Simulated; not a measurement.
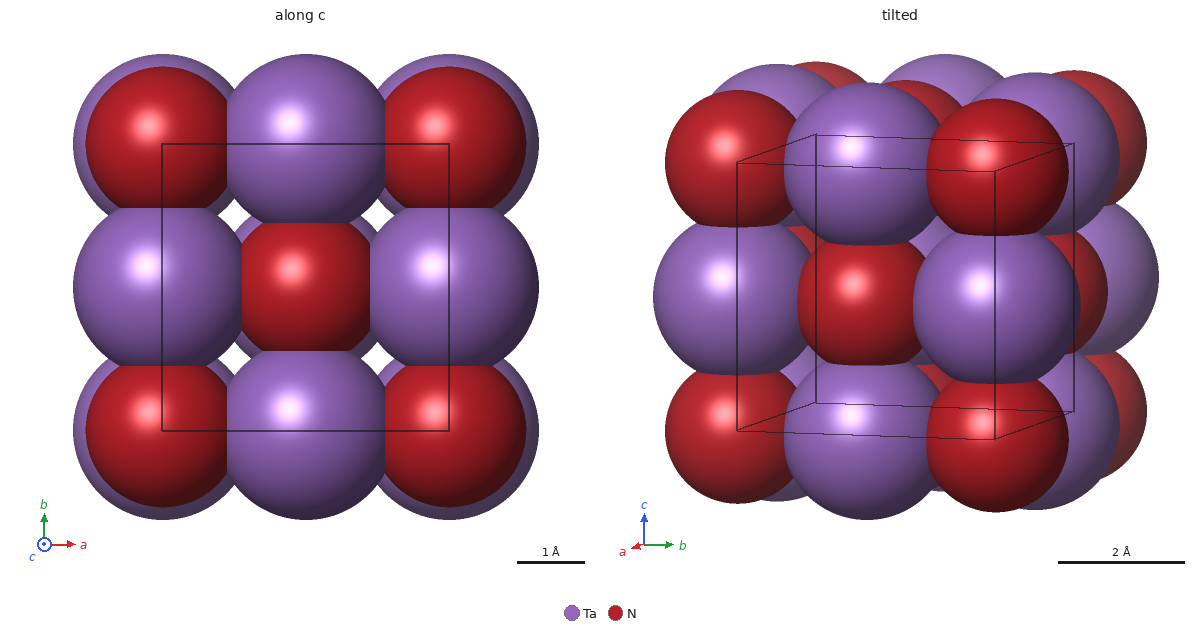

Crystal structure, space-filling style, seen along the c axis and slightly off an axis. The lines enclose the conventional unit cell; boundary atoms appear with their images.

TaN, space group Fm-3m (No. 225), a = 4.29 Å, b = 4.29 Å, c = 4.29 Å, α = 90.00°, β = 90.00°, γ = 90.00°.

The calculation used DFT LDA, scalar-relativistic, plane waves, PAW, with a 420 eV plane-wave basis, k-points about 0.16 Å⁻¹ apart, Gaussian smearing of 0.1 eV, no spin polarisation.

### Classify it as metallic or gapped, with the value.

No gap: in this calculation bands cross the Fermi level.

### Would the cell expand or shrink if it could?

The computed pressure is 15.2 GPa (compressed: it would expand).

The cell started as a structure as deposited in the Crystallography Open Database. The cell was then strained or its atoms displaced on purpose. It was the input of a calculation with the program.

At this level of theory the cell isn't at rest (compressed, at 15 GPa), so its distances can differ from those at equilibrium, the more so the softer the solid.

The LDA single point behind this (2 atoms in its input) took 1.8 s of wall time on one thread (processor not recorded). The program was a development build.
